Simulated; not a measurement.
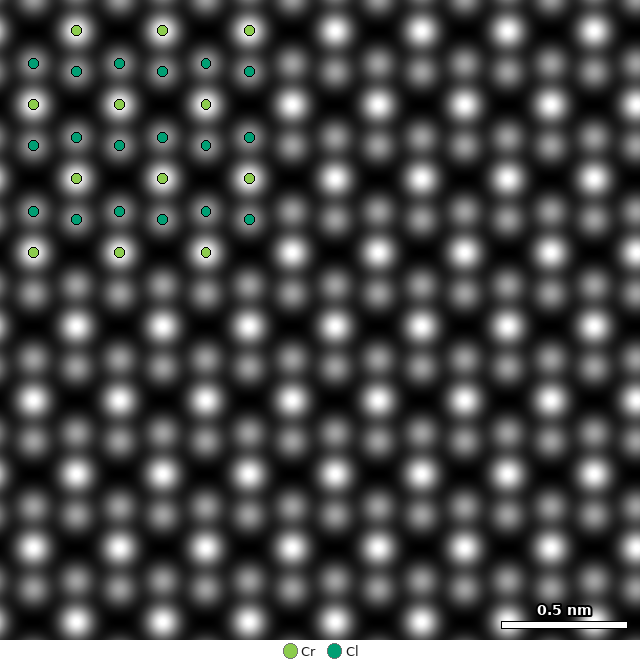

HAADF-like image of CrCl2 (Pnnm, No. 58) along [010]. Simulated incoherent Z contrast: every atom adds Z^1.7 spread by a probe of 0.97 Å full width; channelling and multiple scattering are left out. The probe carries 25 % of its weight in a tail 2.5 times as wide. The display is stretched by a gamma of 0.8; percentages refer to the linear signal. Structure: the input geometry of an electronic-structure calculation (not necessarily at equilibrium).

Coloured dots in one corner mark the columns of the model.

Describe what the image shows.

The columns repeat on a centred rectangular net of 3.49 × 5.97 Å (plane group c2mm). The brightest columns hold 1 Cr per repeat; in falling brightness follow 1 Cl (about 55 %). Brightness is counted from the darkest point of the image. The closest visible columns (Cr and Cl) are 1.66 Å apart in projection. Along the beam the structure repeats every 6.62 Å (by the cell; the image doesn't show it).

The calculation behind this (6 atoms in its input) needed 13 s on 2 threads (processor not recorded). The program was a development build.
